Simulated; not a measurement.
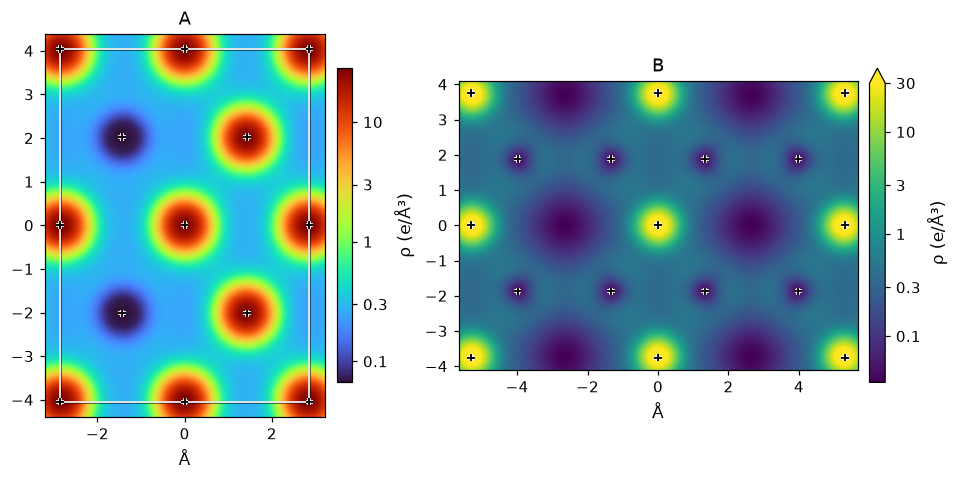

The valence charge density (pseudo) of 2 systems, each on a plane through atoms (crosses mark nuclei in the plane).

These are results of an electronic-structure code, DFT PBEsol, scalar-relativistic, plane waves, PAW, not measurements.

System 1: CoSi$_{2}$, the (011) plane of the conventional cell. Space group Fm-3m; computed without spin polarisation.

System 2: Mn$_{3}$Al, the (101) plane of the conventional cell. Space group Fm-3m; a structure from a database of computed crystals, not necessarily the ambient phase; computed pressure about −3 GPa in this cell; spin-polarised.

```
CELL_PARAMETERS angstrom
5.71606 0.00000 0.00000
0.00000 5.71606 0.00000
0.00000 0.00000 5.71606
ATOMIC_POSITIONS crystal
Mn 0.75000 0.25000 0.25000
Mn 0.25000 0.75000 0.25000
Mn 0.25000 0.25000 0.75000
Mn 0.75000 0.75000 0.75000
Mn 0.25000 0.25000 0.25000
Mn 0.75000 0.75000 0.25000
Mn 0.75000 0.25000 0.75000
Mn 0.25000 0.75000 0.75000
Mn 0.00000 0.00000 0.00000
Mn 0.50000 0.50000 0.00000
Mn 0.50000 0.00000 0.50000
Mn 0.00000 0.50000 0.50000
Al 0.50000 0.00000 0.00000
Al 0.00000 0.50000 0.00000
Al 0.00000 0.00000 0.50000
Al 0.50000 0.50000 0.50000
```

Match each panel to its system.

Answer. Panel A is system 2, Mn$_{3}$Al: the plane holds Mn and Al. Mn–Mn (2.48 Å): ρ is about 0.37 e/Å³ halfway. Panel B is system 1, CoSi$_{2}$: the plane holds Co and Si. Co–Si (2.30 Å): ρ at the midpoint is about 0.51 e/Å³.

Wall-clock times: PBEsol cell relaxation (3 atoms), 9.6 s on 2 threads of Arm Neoverse V2; PBEsol single point (4 atoms), 17 s on one thread of Intel Xeon 6975P-C (Granite Rapids). Launch command of the longer: `dft run input.yaml --threads 1 --pin off --max-ram 2560MiB --backend cpu --events-out ev --progress --plain --runs-dir out`. This isn't a like-for-like benchmark. The hosts were shared, so the times are rough. The program was a development build.
